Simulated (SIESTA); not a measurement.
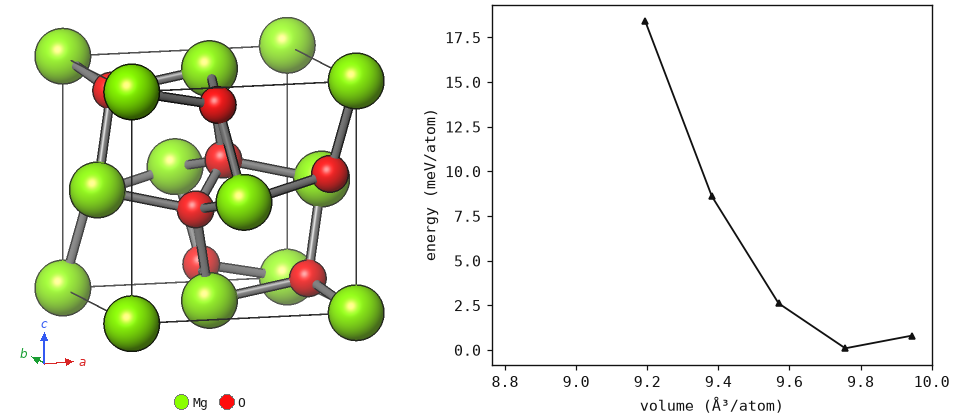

Plotted: energy against volume for MgO₂, space group Pa-3 (No. 205). The conventional cell is drawn beside the plot.

Cell as given: a = 4.829 Å, b = 4.829 Å, c = 4.829 Å, α = 90.00°, β = 90.00°, γ = 90.00°; 12 atoms.

How it was computed, with SIESTA 5.4.2: DFT in numerical atomic orbitals with pseudopotentials, no spin polarisation; energies at scaled volumes of the given cell, shape and fractions fixed, counted from the fit's minimum, third-order Birch-Murnaghan fit. Level: BLYP with D3(BJ).

- k mesh: 6×6×6
- occupations: Fermi–Dirac
- smearing width: 0.05 eV
- potentials: PseudoDojo 0.4 standard, converted to PSML
- program settings: basis DZP, mesh cutoff 800 Ry

The points at volume 8.8189 Å³/atom and 9.0065 Å³/atom are left out of the plot. What values does the calculation give there?

```tsv
volume (Å³/atom)	energy (meV/atom)
8.8189	51.46
9.0065	32.55
```

Keep in mind: the atomic fractions, and in a volume scan the shape, are frozen while scaling, which makes layered, chain and framework solids too stiff.

The BLYP+D3(BJ) equation of state behind this (12 atoms in its input) took 16 min of wall time on one thread of Intel Xeon Platinum 8488C (Sapphire Rapids). The host was shared with other jobs.
